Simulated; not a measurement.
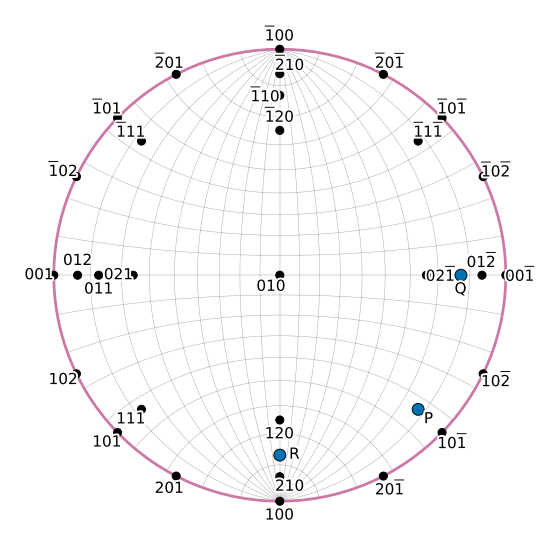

Crystal: AlBW, coordinates from a relaxation with DFT PBE, scalar-relativistic, plane waves, PAW. Stereographic projection of plane normals (upper hemisphere) centred on (0 1 0). Symmetry computed with spglib at a tolerance of 0.002 Å; standard conventional cell.

a = 3.220 Å, b = 13.993 Å, c = 3.122 Å, α = 90.00°, β = 90.00°, γ = 90.00°.

Index the poles marked P, Q, R.

P is (1 1 −1), 80.9° from the centre; Q is (0 1 −1), 77.4° from the centre; R is (1 1 0), 77.0° from the centre.

Which zone does the coloured great circle trace?

The zone [0 1 0]: its poles satisfy k = 0.

What is the angle between the normals of (2 0 −1) and (−1 2 0), and what are their d_hkl = 1/|g|?

143.8°; d = 1.431 Å and 2.925 Å.

A run of the PBE cell relaxation behind this (6 atoms in its input) took 3 min of wall time on one thread of Arm Neoverse V1. The host was shared with other jobs. The program was a development build.
